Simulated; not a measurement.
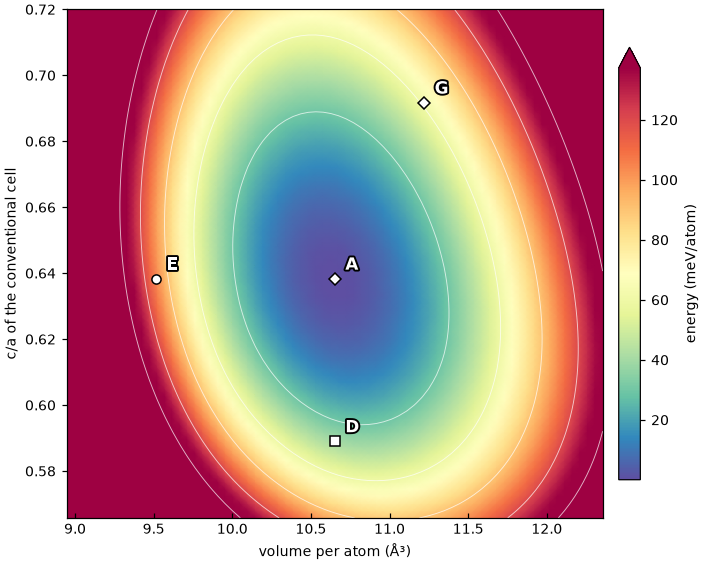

TiO₂ (P4_2/mnm, No. 136; 6 atoms in the cell). The energy is mapped over volume and the cell's shape. First axis: volume per atom. Second axis: c/a of the conventional cell. Nothing is relaxed (fractional coordinates fixed). The grid has 7 × 7 points. Points are written as (first, second). All energies are given in meV/atom relative to the lowest grid point. Computed with an electronic-structure code, DFT PBE, scalar-relativistic, plane waves, PAW. Settings: cutoff 520 eV, k-mesh 8×8×10 in the order of the run's cell vectors, gaussian smearing 0.05 eV, no spin polarisation.

The picture shows a smooth colour map with a few white contour lines, one colour for all values above the top of the scale, lettered points. Between grid points the surface is interpolated.

### What kind of point is each of A, E, G: minimum, saddle, maximum or slope?

A: minimum; E: on a slope; G: on a slope. (In these two coordinates alone; a stationary point may lie a little off the grid point.)

### Rank the lettered points by energy, lowest first.

A (0 meV/atom), D (40 meV/atom), G (62 meV/atom), E (105 meV/atom).

PAW datasets: the set soft_1.

The run behind this (6 atoms in its input) needed 11 min of wall time on 2 threads of Arm Neoverse N1. Command: `dft run input.yaml --threads 2 --pin off --max-ram 4096MiB --backend cpu --events-out ev --progress --plain --runs-dir out`. The host was shared with other jobs. The program was a development build.
